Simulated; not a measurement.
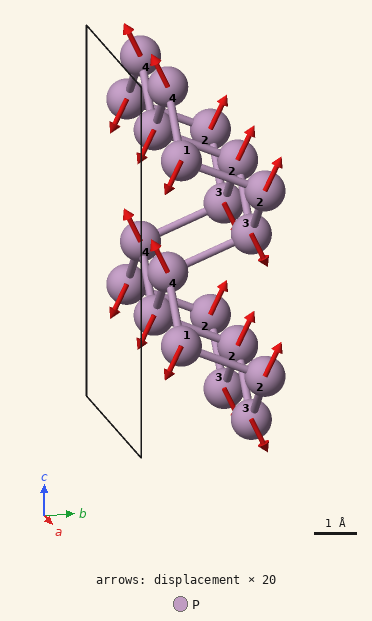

This is a relaxation of a crystal of P (set up in Pmna). The starting structure is drawn; red arrows show the displacements (the part carried along by the change of the cell is left out), magnified 20 times.

A ball-and-stick model of the 2 × 2 repeat of the cell, outlined in the plane, without the vacuum, seen slightly off an axis.

Level of theory: DFT PBEsol, scalar-relativistic, plane waves, PAW.

Input file:
```yaml
crystal:
  lattice:
    - [3.28372772, 0.0, 0.0]
    - [0.0, 34.85703099, 0.0]
    - [0.0, 0.0, 4.63208471]
  atoms:
    - { symbol: P, position: [0.0, 0.97026143, 0.59215072] }
    - { symbol: P, position: [0.0, 0.02973857, 0.40784928] }
    - { symbol: P, position: [0.5, 0.02973857, 0.09215072] }
    - { symbol: P, position: [0.5, 0.97026143, 0.90784928] }
basis:
  ecutwfc: 420
kpoints:
  mp_grid: { grid: [8, 1, 6] }
hamiltonian:
  xc: pbesol
scf:
  occupations: { method: gaussian, width: 0.02 }
output:
  forces: true
  stress: true
  eigenvalues: true
relax:
  adjacent_minimum: "off"
  f_tol: 0.005
  max_steps: 80
  cell: { stress_tol: 0.05 }
```

Command:
```bash
dft run input.yaml --threads 1 --pin off --max-ram 2560MiB --backend cpu --events-out ev --progress --plain --runs-dir out
```

Q: Describe the change and its energy.

A: The largest moves relative to the layer's centre, 0.047 Å, are those of P1, P2, P3 and P4. P2 goes at 64° to the normal (+b side). In the plane the drawn cell goes a 6.567 → 6.569 Å (0.0 %), c 9.264 → 8.874 Å (−4.2 %). Near-neighbour distances that change, for instance: P1–P4 2.199 → 2.214 Å, P1–P2 2.242 → 2.238 Å. The space group stays Pmna (No. 53). After 4 accepted moves (6 points after the start) the energy has fallen by 27.2 meV per cell of the calculation. Largest force component: 0.26 eV/Å at the start, 0.0038 eV/Å at the end. The line search rejected the trial step at point 3 of the run, counted from 0. At 1 point the geometry stayed and the basis and grid were re-selected for the new cell (energy shift of 0.4 meV per cell of the calculation at most each time).

Limits of the set-up: without a dispersion correction the spacing of layers or molecules that only dispersion holds together is unreliable.
